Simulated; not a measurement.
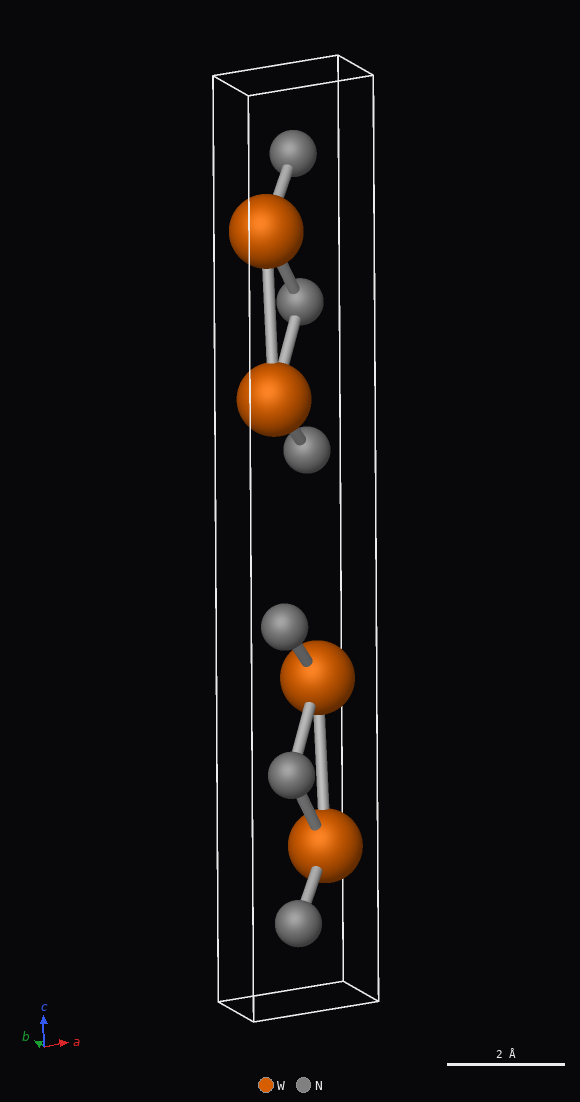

Shown here is a ball-and-stick view of the crystal, taken slightly off an axis. The parallelepiped is the conventional unit cell.

The lattice constants are a = 2.88 Å, b = 2.88 Å, c = 15.92 Å, α = 88.44°, β = 86.88°, γ = 60.00°.

Pairs joined by sticks: N–W up to 2.52 Å, W–W up to 2.98 Å (cut-off distances).

The composition is W$_{2}$N$_{3}$.

Identify the space group.

P-1 (No. 2).

Describe the bonded network.

The bonds build W2N3 layers parallel to (001).

The structure comes from a structure listed in the Materials Project. The cell was then strained or its atoms displaced on purpose. A calculation with the program used it as input.

Timing: a run of the PBEsol single point behind this took 41 s of wall time on 2 threads of Intel Xeon at 2.8 GHz (Skylake/Cascade Lake). Shared host; development build.
